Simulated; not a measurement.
# LiPd: how the settings move a relaxation

Question: which choices in the input matter for LiPd?

Computed with an electronic-structure code (reference: DFT, PBEsol, PAW with the program's default frozen-core files, scalar-relativistic; relaxation of cell and atoms, unless a step's input says otherwise).

### Step 1. Starting point

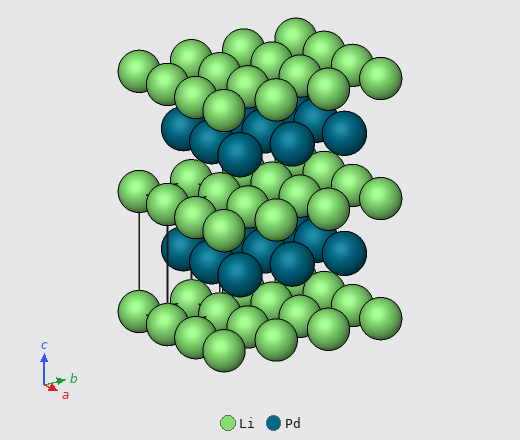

The starting structure, seen slightly off an axis (lithium green, palladium blue). 3×3×2 cells are drawn. Atoms on the faces are drawn again on the opposite ones.

Coordinates:

```cif
data_structure
_symmetry_space_group_name_H-M 'P-6m2'
_symmetry_Int_Tables_number 187
_cell_length_a 2.7673
_cell_length_b 2.7673
_cell_length_c 4.1306
_cell_angle_alpha 90.000
_cell_angle_beta 90.000
_cell_angle_gamma 120.000
_cell_volume 27.39
loop_
_atom_site_label
_atom_site_type_symbol
_atom_site_symmetry_multiplicity
_atom_site_Wyckoff_symbol
_atom_site_fract_x
_atom_site_fract_y
_atom_site_fract_z
_atom_site_occupancy
Li1 Li 1 a 0.00000 0.00000 0.00000 1
Pd1 Pd 1 d 0.33333 0.66667 0.50000 1
```

### Step 2. The reference run

input.yaml

```yaml
crystal:
  lattice:
    - [2.7673, 0.0, 0.0]
    - [-1.38365, 2.3965520999, 0.0]
    - [0.0, 0.0, 4.1306]
  atoms:
    - { symbol: Li, position: [0.0, 0.0, 0.0] }
    - { symbol: Pd, position: [0.333333333333, 0.666666666667, 0.5] }
kpoints:
  mp_grid: { grid: [16, 16, 10] }
scf:
  occupations: { method: fermi_dirac, width: 0.1 }
hamiltonian:
  xc: pbesol
  pseudopotentials: { kind: paw }
relax:
  f_tol: 0.002
  max_steps: 80
  cell: {}
output:
  forces: true
  stress: true
```

On the command line:

```
> dft run input.yaml --threads 1 --pin off --max-ram 3072MiB --backend cpu --events-out ev --progress --plain --runs-dir out
```

Excerpt of the output:

```text
[...]
Basis set: ecut = 420 eV, 553 PW (Γ), exchange–correlation on 40×40×60 points (8 copies of the dense FFT grid, shifted against one another)
[...]
k-points: 180 of 2560 (time reversal used)
[...]
SCF iter   1: F=—  HF=-7110.460109 eV  |F-HF|=—  |Δ(HF+E_count)|=         —  Δρ=8.36e-3  dr2=1.85e-2  ethr=1.77e-3  ⟨swp⟩=5.0  Hψ=14219  notcnv=0
preconditioner: auto → none  [metal: Δε(μ)=0.042 eV  Ē_g=10.309 eV  σ=0.100 eV  W_gap=0.10  n_scr=2 (ndim 8)  ℏωp=23.5 eV  f_vac=0.000  D(μ)=0.67/eV (n_scr^D=2)  sad-step TF]
SCF iter   2: F=—  HF=-7110.456787 eV  |F-HF|=—  |Δ(HF+E_count)|=   3.32e-3  Δρ=3.85e-3  dr2=4.16e-3  ethr=8.82e-5  ⟨swp⟩=1.0  Hψ=4146  notcnv=0
[...]
relax step   1: F+E_penalty+E_count = -7110.45591169 eV  Δ(F+E_penalty+E_count) = +0.000e0 eV  max|allowed force component| = 1.388e-17 eV/Å  Δτ_max = 0.0000 Å  P = -1.565 GPa  Ω = 27.394 Å³  (6 SCF iters, dr2 threshold 1.00e-7 eV, accepted)
[...]
Basis set: ecut = 420 eV, 523 PW (Γ), exchange–correlation on 40×40×60 points (8 copies of the dense FFT grid, shifted against one another)
[...]
relax step   2: F+E_penalty+E_count = -7110.45889970 eV  Δ(F+E_penalty+E_count) = -2.988e-3 eV  max|allowed force component| = 1.156e-17 eV/Å  Δτ_max = 0.0000 Å  P = +0.746 GPa  Ω = 26.815 Å³  energy of the carried Pulay correction = +9.552e-5 eV  (6 SCF iters
[...]
relax step   3: F+E_penalty+E_count = -7110.45940522 eV  Δ(F+E_penalty+E_count) = -5.055e-4 eV  max|allowed force component| = 1.966e-17 eV/Å  Δτ_max = 0.0000 Å  P = -0.009 GPa  Ω = 27.001 Å³  energy of the carried Pulay correction = +6.506e-5 eV  (6 SCF iters
[...]
relax step   4: F+E_penalty+E_count = -7110.45940923 eV  Δ(F+E_penalty+E_count) = -4.006e-6 eV  max|allowed force component| = 3.065e-17 eV/Å  Δτ_max = 0.0000 Å  P = +0.008 GPa  Ω = 27.000 Å³  energy of the carried Pulay correction = +6.545e-5 eV  (6 SCF iters
[...]
SCF iter   5: F=-7110.459337 eV  HF=-7110.459337 eV  |F-HF|=4.55e-12  |Δ(HF+E_count)|=  1.55e-11  Δρ=5.83e-8  dr2=4.04e-13  ethr=1.00e-12  ⟨swp⟩=1.0  Hψ=2700  notcnv=0
SCF iter   6: F=-7110.459337 eV  HF=-7110.459337 eV  |F-HF|=0.00e0  |Δ(HF+E_count)|=  1.82e-12  Δρ=7.56e-9  dr2=1.73e-14  ethr=1.00e-12  ⟨swp⟩=3.0  Hψ=8952  notcnv=0
[...]
relax step   5: F+E_penalty+E_count = -7110.45933729 eV  Δ(F+E_penalty+E_count) = +7.194e-5 eV  max|allowed force component| = 3.065e-17 eV/Å  Δτ_max = 0.0000 Å  P = +0.012 GPa  Ω = 27.000 Å³  stress off target by 2.59e-2 GPa  SCF on the basis re-selected at t
[...]
SCF converged after 6 iterations
Free energy (F): -7110.459337 eV
[...]
E sigma→0 (E₀):  -7110.448495 eV
[...]
Fermi energy:    12.027577 eV
[...]
  P = ⅓ Tr σ = 0.0118 GPa (0.118 kbar)
--- Relaxed structure (4 steps of the walk, 4 accepted, 1 SCFs on fresh bases) ---
[...]
```

Run time: 14 s. Hardware: 1 thread of Intel Xeon 6975P-C (Granite Rapids), shared host; peak memory 0.43 GiB.

### Step 3. Changing settings: mp_grid.shift [0.5, 0.5, 0.5], dr2_threshold 1.0e-09

input.yaml, as its differences from that of step 2:

```diff
@@ -9,5 +9,6 @@
 kpoints:
-  mp_grid: { grid: [16, 16, 10] }
+  mp_grid: { grid: [16, 16, 10], shift: [0.5, 0.5, 0.5] }
 scf:
   occupations: { method: fermi_dirac, width: 0.1 }
+  convergence: { dr2_threshold: 1.0e-09 }
 hamiltonian:
@@ -22 +23,5 @@
   stress: true
+  write_density: true
+  write_potential: true
+  elf: true
+  volumetric_format: npy
```

On the command line:

```
> dft run input.yaml --threads 1 --pin off --max-ram 3072MiB --backend cpu --events-out ev --progress --plain --runs-dir out
```

Output:

```text
Warning: crystal.symmetry: narrowed to the stabiliser of the k-point mesh — unitary ops 12 → 4; excluded 8 operations that carry a point of the 16×16×10 mesh (shift [0.5, 0.5, 0.5]) off the mesh (the run samples exactly the mesh kpoints.mp_grid names, as under crystal.symmetry.detect: false, and its converged state has the mesh's symmetry, not the crystal's; ε∞, the Born charges and the force constants of a linear response (`dielectric:` by the response, `phonons.method: dfpt`) are averaged over those of the crystal's operations that the state keeps within a tolerance, where `mesh_tensors`, `unaveraged_element` or `gamma_mean_max_change_ev_ang2` stands beside them; a row that `dielectric.field_direction` solves alone is averaged likewise, with nothing beside; a Γ-centred mesh of equal divisions is mapped onto itself by every operation and keeps the whole group, as does a half-shifted one under kpoints.further_shifts: images)
Warning: relax.cell: scf.convergence.dr2_threshold = 1e-9 eV is looser than the 2e-10 eV advised for a relaxation that steers and ends on the stress (1e-10 eV for each atom of the cell: 2). What an SCF threshold leaves in a stress goes as its square root, and in the free energy as the threshold itself, and one threshold admits the most on a small cell: of the crystals measured, under no hybrid functional and no lock of the moments, on runs that ended without the residual-converged pass, on stresses that held no estimate of that error, the worst erred by over 100 MPa in a component at 1e-7 eV an atom and by under 5 at 1e-10. Set scf.convergence.dr2_threshold to 2e-10 eV or tighter. The threshold is an SCF's pass mark: one that does not reach it within its budget of iterations ends unconverged, or closes short of it on a stop that the run arms, and scf.convergence.dr2_threshold's page says what that costs each kind of run
Engine: dft
Pseudopotentials: kind: paw
Pseudopotential: Li, paw, valence charge 3, recommended cutoff 420 eV (normal), Li.paw
Pseudopotential: Pd, paw, valence charge 18, recommended cutoff 420 eV (normal), Pd.paw
Functional definition: PBEsol
  exchange = pbesol_x
  correlation = pbesol_c
Crystal: 2 atoms, lattice volume = 27.394 Å³
Basis set: ecut = 420 eV, 553 PW (Γ), exchange–correlation on 40×40×60 points (8 copies of the dense FFT grid, shifted against one another)
Bands: 15, of which v1, the nominal top of the filled ones, is band 11 counted from 1 (10 counted from 0)
Symmetry: 4 space group operations
k-points: 360 of 2560 (time reversal used)
Non-local potential: Li, projectors of the file, l = 0: 3, l = 1: 2, l = 2: 1
Non-local potential: Pd, projectors of the file, l = 0: 2, l = 1: 2, l = 2: 2, l = 3: 1
PAW form: soft (Blöchl's): semilocal exchange-correlation on the pseudo side does not see the compensation charge
PAW frozen core: Pd, regenerated for the run's functional, and the local potential with it (the file was generated under x = pbe(κ = 0.804, μ = 0.2195149727645171), c = pbe(β = 0.06672455060314922))
PAW one-centre angular grid: Li, 110 points (default); XC on 64 Gauss nodes
PAW one-centre angular grid: Pd, 590 points (default); XC on 64 Gauss nodes
Initial density: superposition of atomic densities (neutral atoms: chi_scale 0, normalization atom), corrected by the library's trained network
Initial wavefunctions: pseudopotential atomic-orbital guess
Functional: x = pbesol(κ = 0.804, μ = 0.12345679012345678), c = pbesol(β = 0.046)
SCF iter   1: F=—  HF=-7110.459855 eV  |F-HF|=—  |Δ(HF+E_count)|=         —  Δρ=8.67e-3  dr2=2.03e-2  ethr=1.77e-3  ⟨swp⟩=5.0  Hψ=28401  notcnv=0
preconditioner: auto → none  [metal: Δε(μ)=0.004 eV  Ē_g=10.299 eV  σ=0.100 eV  W_gap=0.01  n_scr=2 (ndim 8)  ℏωp=23.5 eV  f_vac=0.000  D(μ)=0.65/eV (n_scr^D=2)  sad-step TF]
SCF iter   2: F=—  HF=-7110.456387 eV  |F-HF|=—  |Δ(HF+E_count)|=   3.47e-3  Δρ=4.06e-3  dr2=4.85e-3  ethr=9.67e-5  ⟨swp⟩=1.0  Hψ=8292  notcnv=0
SCF iter   3: F=—  HF=-7110.455413 eV  |F-HF|=—  |Δ(HF+E_count)|=   9.74e-4  Δρ=4.79e-4  dr2=7.36e-5  ethr=2.31e-5  ⟨swp⟩=2.0  Hψ=7138  notcnv=0
SCF iter   4: F=—  HF=-7110.455408 eV  |F-HF|=—  |Δ(HF+E_count)|=   5.10e-6  Δρ=7.07e-5  dr2=7.80e-7  ethr=3.51e-7  ⟨swp⟩=2.3  Hψ=7272  notcnv=0
SCF iter   5: F=—  HF=-7110.455407 eV  |F-HF|=—  |Δ(HF+E_count)|=   1.53e-6  Δρ=1.01e-5  dr2=1.09e-8  ethr=3.72e-9  ⟨swp⟩=2.0  Hψ=7407  notcnv=0
SCF iter   6: F=-7110.455407 eV  HF=-7110.455407 eV  |F-HF|=1.65e-10  |Δ(HF+E_count)|=   6.47e-9  Δρ=1.19e-6  dr2=2.98e-10  ethr=4.76e-12  ⟨swp⟩=6.0  Hψ=23750  notcnv=0
SCF 1 converged in 6 iterations: F = -7110.455407 eV  dr2 = 2.98e-10
relax step   1: F+E_penalty+E_count = -7110.45540654 eV  Δ(F+E_penalty+E_count) = +0.000e0 eV  max|allowed force component| = 2.532e-3 eV/Å  Δτ_max = 0.0000 Å  P = -1.592 GPa  Ω = 27.394 Å³  (6 SCF iters, accepted)
Crystal: 2 atoms, lattice volume = 26.803 Å³
Basis set: ecut = 420 eV, 523 PW (Γ), exchange–correlation on 40×40×60 points (8 copies of the dense FFT grid, shifted against one another)
Initial density: handed on by an earlier stage of this run
Initial wavefunctions: those handed on with the density
iter 1 solved again at ethr=7.32e-5 eV; its pass at ethr=3.10e-3 eV (dr2=1.54e-2 eV) is discarded
SCF iter   1: F=—  HF=-7110.461209 eV  |F-HF|=—  |Δ(HF+E_count)|=         —  Δρ=5.34e-3  dr2=1.31e-2  ethr=7.32e-5  ⟨swp⟩=1.0  Hψ=33138  notcnv=0
preconditioner: auto → none  [metal: Δε(μ)=0.001 eV  Ē_g=10.465 eV  σ=0.100 eV  W_gap=0.00  n_scr=2 (ndim 8)  ℏωp=23.8 eV  f_vac=0.000  D(μ)=0.66/eV (n_scr^D=2)]
SCF iter   2: F=—  HF=-7110.459046 eV  |F-HF|=—  |Δ(HF+E_count)|=   2.16e-3  Δρ=1.72e-3  dr2=1.39e-3  ethr=6.24e-5  ⟨swp⟩=1.0  Hψ=5400  notcnv=0
SCF iter   3: F=—  HF=-7110.458757 eV  |F-HF|=—  |Δ(HF+E_count)|=   2.90e-4  Δρ=4.15e-4  dr2=6.54e-5  ethr=6.63e-6  ⟨swp⟩=1.0  Hψ=5405  notcnv=0
SCF iter   4: F=—  HF=-7110.458754 eV  |F-HF|=—  |Δ(HF+E_count)|=   2.45e-6  Δρ=7.18e-5  dr2=6.55e-7  ethr=3.11e-7  ⟨swp⟩=2.2  Hψ=7186  notcnv=0
SCF iter   5: F=—  HF=-7110.458756 eV  |F-HF|=—  |Δ(HF+E_count)|=   1.47e-6  Δρ=1.48e-5  dr2=2.06e-8  ethr=3.12e-9  ⟨swp⟩=2.9  Hψ=9828  notcnv=0
SCF iter   6: F=-7110.458756 eV  HF=-7110.458756 eV  |F-HF|=1.46e-11  |Δ(HF+E_count)|=   1.21e-8  Δρ=1.19e-6  dr2=1.62e-10  ethr=4.76e-12  ⟨swp⟩=6.0  Hψ=24135  notcnv=0
SCF 2 converged in 6 iterations: F = -7110.458756 eV  dr2 = 1.62e-10
relax step   2: F+E_penalty+E_count = -7110.45875557 eV  Δ(F+E_penalty+E_count) = -3.349e-3 eV  max|allowed force component| = 2.818e-3 eV/Å  Δτ_max = 0.0012 Å  P = +0.775 GPa  Ω = 26.803 Å³  energy of the carried Pulay correction = +9.213e-5 eV  (6 SCF iters, accepted)
Crystal: 2 atoms, lattice volume = 26.995 Å³
iter 1 solved again at ethr=6.16e-6 eV; its pass at ethr=3.10e-3 eV (dr2=1.29e-3 eV) is discarded
SCF iter   1: F=—  HF=-7110.459531 eV  |F-HF|=—  |Δ(HF+E_count)|=         —  Δρ=1.66e-3  dr2=1.32e-3  ethr=6.16e-6  ⟨swp⟩=2.7  Hψ=32746  notcnv=0
preconditioner: auto → none  [metal: Δε(μ)=0.021 eV  Ē_g=10.485 eV  σ=0.100 eV  W_gap=0.05  n_scr=2 (ndim 8)  ℏωp=23.7 eV  f_vac=0.000  D(μ)=0.62/eV (n_scr^D=2)]
SCF iter   2: F=—  HF=-7110.459311 eV  |F-HF|=—  |Δ(HF+E_count)|=   2.20e-4  Δρ=5.38e-4  dr2=1.46e-4  ethr=6.16e-6  ⟨swp⟩=1.0  Hψ=5400  notcnv=0
SCF iter   3: F=—  HF=-7110.459279 eV  |F-HF|=—  |Δ(HF+E_count)|=   3.22e-5  Δρ=1.39e-4  dr2=7.38e-6  ethr=6.93e-7  ⟨swp⟩=1.0  Hψ=5407  notcnv=0
SCF iter   4: F=—  HF=-7110.459284 eV  |F-HF|=—  |Δ(HF+E_count)|=   5.11e-6  Δρ=2.55e-5  dr2=8.46e-8  ethr=3.52e-8  ⟨swp⟩=2.3  Hψ=7477  notcnv=0
SCF iter   5: F=—  HF=-7110.459284 eV  |F-HF|=—  |Δ(HF+E_count)|=   5.23e-7  Δρ=4.93e-6  dr2=2.24e-9  ethr=4.03e-10  ⟨swp⟩=2.5  Hψ=9375  notcnv=0
SCF iter   6: F=-7110.459284 eV  HF=-7110.459284 eV  |F-HF|=4.55e-12  |Δ(HF+E_count)|=   1.34e-9  Δρ=3.84e-7  dr2=2.16e-11  ethr=4.76e-12  ⟨swp⟩=5.6  Hψ=22239  notcnv=0
SCF 3 converged in 6 iterations: F = -7110.459284 eV  dr2 = 2.16e-11
relax step   3: F+E_penalty+E_count = -7110.45928428 eV  Δ(F+E_penalty+E_count) = -5.287e-4 eV  max|allowed force component| = 2.357e-3 eV/Å  Δτ_max = 0.0006 Å  P = +0.002 GPa  Ω = 26.995 Å³  energy of the carried Pulay correction = +6.197e-5 eV  (6 SCF iters, accepted)
Crystal: 2 atoms, lattice volume = 26.998 Å³
iter 1 solved again at ethr=2.02e-8 eV; its pass at ethr=3.10e-3 eV (dr2=4.25e-6 eV) is discarded
SCF iter   1: F=—  HF=-7110.459289 eV  |F-HF|=—  |Δ(HF+E_count)|=         —  Δρ=1.54e-4  dr2=3.10e-6  ethr=2.02e-8  ⟨swp⟩=2.0  Hψ=31964  notcnv=0
preconditioner: auto → none  [metal: Δε(μ)=0.013 eV  Ē_g=10.470 eV  σ=0.100 eV  W_gap=0.03  n_scr=2 (ndim 8)  ℏωp=23.7 eV  f_vac=0.000  D(μ)=0.63/eV (n_scr^D=2)]
SCF iter   2: F=—  HF=-7110.459295 eV  |F-HF|=—  |Δ(HF+E_count)|=   6.17e-6  Δρ=6.57e-5  dr2=4.22e-7  ethr=1.48e-8  ⟨swp⟩=2.2  Hψ=7432  notcnv=0
SCF iter   3: F=—  HF=-7110.459295 eV  |F-HF|=—  |Δ(HF+E_count)|=   1.24e-7  Δρ=7.27e-6  dr2=7.35e-9  ethr=2.01e-9  ⟨swp⟩=2.0  Hψ=8673  notcnv=0
iter 4 did not close the SCF: its close was put off for the readings that it lacked (scf_convergence_deferred on its scf_iter line)
SCF iter   4: F=-7110.459295 eV  HF=-7110.459295 eV  |F-HF|=1.91e-11  |Δ(HF+E_count)|=  2.26e-10  Δρ=1.52e-6  dr2=3.14e-10  ethr=3.50e-11  ⟨swp⟩=2.3  Hψ=7178  notcnv=0
iter 5 did not close the SCF: its close was put off for the readings that it lacked (scf_convergence_deferred on its scf_iter line)
SCF iter   5: F=-7110.459295 eV  HF=-7110.459295 eV  |F-HF|=2.73e-12  |Δ(HF+E_count)|=  8.09e-11  Δρ=1.22e-7  dr2=1.93e-12  ethr=1.50e-12  ⟨swp⟩=1.8  Hψ=6987  notcnv=0
SCF iter   6: F=-7110.459295 eV  HF=-7110.459295 eV  |F-HF|=0.00e0  |Δ(HF+E_count)|=  1.82e-12  Δρ=3.63e-8  dr2=2.88e-13  ethr=1.00e-12  ⟨swp⟩=3.2  Hψ=20036  notcnv=0
SCF 4 converged in 6 iterations: F = -7110.459295 eV  dr2 = 2.88e-13
relax step   4: F+E_penalty+E_count = -7110.45929499 eV  Δ(F+E_penalty+E_count) = -1.071e-5 eV  max|allowed force component| = 1.798e-3 eV/Å  Δτ_max = 0.0007 Å  P = +0.009 GPa  Ω = 26.998 Å³  energy of the carried Pulay correction = +6.150e-5 eV  (6 SCF iters, accepted)
Initial wavefunctions: pseudopotential atomic-orbital guess (no wavefunctions were taken with the density)
iter 1 solved again at ethr=7.46e-9 eV; its pass at ethr=3.10e-3 eV (dr2=1.57e-6 eV) is discarded
SCF iter   1: F=—  HF=-7110.459215 eV  |F-HF|=—  |Δ(HF+E_count)|=         —  Δρ=2.47e-5  dr2=2.89e-8  ethr=7.46e-9  ⟨swp⟩=3.2  Hψ=40814  notcnv=0
preconditioner: auto → none  [metal: Δε(μ)=0.013 eV  Ē_g=10.469 eV  σ=0.100 eV  W_gap=0.03  n_scr=2 (ndim 8)  ℏωp=23.7 eV  f_vac=0.000  D(μ)=0.63/eV (n_scr^D=2)]
SCF iter   2: F=—  HF=-7110.459222 eV  |F-HF|=—  |Δ(HF+E_count)|=   7.25e-6  Δρ=1.13e-5  dr2=6.22e-9  ethr=1.38e-10  ⟨swp⟩=2.0  Hψ=8857  notcnv=0
iter 3 did not close the SCF: its close was put off for the readings that it lacked (scf_convergence_deferred on its scf_iter line)
SCF iter   3: F=-7110.459222 eV  HF=-7110.459222 eV  |F-HF|=3.87e-10  |Δ(HF+E_count)|=   3.80e-9  Δρ=2.50e-6  dr2=7.85e-10  ethr=2.96e-11  ⟨swp⟩=2.5  Hψ=7554  notcnv=0
iter 4 did not close the SCF: its close was put off for the readings that it lacked (scf_convergence_deferred on its scf_iter line)
SCF iter   4: F=-7110.459222 eV  HF=-7110.459222 eV  |F-HF|=6.37e-12  |Δ(HF+E_count)|=  8.00e-11  Δρ=6.01e-7  dr2=3.54e-11  ethr=3.74e-12  ⟨swp⟩=2.7  Hψ=9185  notcnv=0
iter 5 did not close the SCF: its close was put off for the readings that it lacked (scf_convergence_deferred on its scf_iter line)
SCF iter   5: F=-7110.459222 eV  HF=-7110.459222 eV  |F-HF|=0.00e0  |Δ(HF+E_count)|=  2.00e-11  Δρ=5.86e-8  dr2=4.02e-13  ethr=1.00e-12  ⟨swp⟩=1.0  Hψ=5400  notcnv=0
SCF iter   6: F=-7110.459222 eV  HF=-7110.459222 eV  |F-HF|=9.09e-13  |Δ(HF+E_count)|=  9.09e-13  Δρ=7.92e-9  dr2=1.90e-14  ethr=1.00e-12  ⟨swp⟩=3.0  Hψ=17889  notcnv=0
SCF 5 converged in 6 iterations: F = -7110.459222 eV  dr2 = 1.90e-14
relax step   5: F+E_penalty+E_count = -7110.45922181 eV  Δ(F+E_penalty+E_count) = +7.318e-5 eV  max|allowed force component| = 1.798e-3 eV/Å  Δτ_max = 0.0000 Å  P = +0.013 GPa  Ω = 26.998 Å³  stress off target by 3.25e-2 GPa  SCF on the basis re-selected at this cell (its energy is not comparable with the rows above)  (6 SCF iters)
basis re-selected at this cell: Δ(F+E_penalty+E_count) = +7.318e-5 eV, ΔP = +0.004 GPa vs the last step (what re-selecting the basis moved, of the pressure what is left beyond the Pulay correction that the steps carried, after the strain that the cell walked since its last selection, with what the two solves' SCF thresholds leave and, on support functions, any second-order correction that the steps lacked; it is no measure of the basis error at this ecutwfc). This SCF's stress stands 3.25e-2 GPa from its target on what of the cell is left free (relax.cell.stress_tol is 5.00e-2 GPa) and its largest allowed force component is 1.80e-3 eV/Å (relax.f_tol is 2.00e-3 eV/Å): within both
SCF converged after 6 iterations
Free energy (F): -7110.459222 eV
Harris-Foulkes:  -7110.459222 eV  (|F-HF|=9.09e-13)
Internal energy: -7110.438495 eV  (E = F + TS)
E sigma→0 (E₀):  -7110.448858 eV
Entropy (-TS):   -0.020727 eV (-10.364 meV/atom)
Fermi energy:    12.056965 eV
--- Per-component energies (eV) ---
  E_band       = -333.521078
  E_kinetic    = 538.066105
  E_local      = -2710.446805  (includes V_loc(G=0)·N_el)
  E_nonlocal   = 185.704683
  E_hartree    = 1110.560741
  E_xc         = -178.949772
  E_vxc        = -225.792795  (∫ρ·V_xc dr)
  E_paw        = -3704.813399  (= ΣΔE_a)
  E_vpaw       = -342.173985  (= ΣTr[D̂ρ^β])
  E_aug_tail   = 0.000245  (compensation charges beyond the density's cutoff)
  E_ewald      = -2350.862816
  E_core_change = 0.302524  (= ΣΔE_core)
  E_smearing   = -0.020727  (= −TS)
  E_closure    = -0.000000  (closes the sum)
  Σ components = -7110.459222   (vs F -7110.459222, Δ=0.00e0)
--- Forces (eV/Å), atoms counted from 1 ---
  atom   1  Li    -0.00179849     0.00103836     0.00000000
  atom   2  Pd     0.00179848    -0.00103835     0.00000000
  max |Σ_I F_I| component: 3.57e-9 eV/Å
--- Stress (GPa, compression-positive) ---
       -0.002259       0.008969       0.000000
        0.008969       0.008098       0.000000
        0.000000       0.000000       0.032455
  P = ⅓ Tr σ = 0.0128 GPa (0.128 kbar)
--- Band table (eV; the first three rows and the last of 360) ---
  k-point 0: bands = ["-72.0409", "-37.7623", "-37.6391", "-37.6371", "-32.8799", "6.0637", "8.0860", "9.3245", "9.4689", "10.7666", "10.9694", "13.3086", "19.7590", "28.2817", "28.3438"]
  k-point 1: bands = ["-72.0409", "-37.7630", "-37.6391", "-37.6371", "-32.8790", "6.1334", "8.1746", "9.3267", "9.4713", "10.7383", "10.9602", "12.7655", "20.5544", "28.3207", "28.4022"]
  k-point 2: bands = ["-72.0409", "-37.7642", "-37.6391", "-37.6370", "-32.8775", "6.2452", "8.3728", "9.3302", "9.4752", "10.6601", "10.9455", "11.9929", "21.8506", "28.3520", "28.4823"]
  k-point 359: bands = ["-72.0031", "-37.9635", "-37.7209", "-37.7111", "-32.8357", "7.2883", "7.9849", "10.2907", "10.3685", "12.0486", "13.3212", "13.7904", "18.9120", "20.0221", "25.4203"]
--- Relaxed structure (4 steps of the walk, 4 accepted, 1 SCFs on fresh bases) ---
  F+E_penalty+E_count = -7110.45922181 eV   max|allowed force component| = 1.798e-3 eV/Å   (the final SCF, on the basis selected at the relaxed cell)
  cell:  # Å, volume = 26.9984 Å³
    - [2.73957981502549, 0.0030185074428546936, -5.469696034911555e-34]
    - [-1.3671758033857204, 2.3740549692285753, -3.273875977118493e-35]
    - [-8.16432133912881e-34, -5.277945108123675e-34, 4.148465162662829]
  atoms:
    - { symbol: Li, position: [-0.0005151291600556977, 0.0005151291600557553, 0.0] }
    - { symbol: Pd, position: [0.33384846249338895, 0.6661515375066109, 0.5] }
```

Run time: 26 s. Hardware: 1 thread of Intel Xeon 6975P-C (Granite Rapids), shared host; peak memory 0.53 GiB.

Changing the k-point mesh and convergence setting hardly moves the energy: +0.1 meV/atom.

### Step 4. Side by side

| run | ending | energy change | pressure (GPa) | gap (eV) | force (eV/Å) | cycles | time |
| --- | --- | --- | --- | --- | --- | --- | --- |
| reference | converged | 0 | 0.0 | 0.00 | 0.00 | 30 | 14 s |
| 1: mp_grid.shift [0.5, 0.5, 0.5], dr2_threshold 1.0e-09 | converged | +0.1 meV/atom | 0.0 | 0.00 | 0.00 | 30 | 26 s |

Times don't compare one to one where runs were asked for different outputs or read a saved state (see the inputs); cycles may leave out searches for a lower state.

What this shows: Changing the k-point mesh and convergence setting leaves the energy as it was (+0.1 meV/atom).
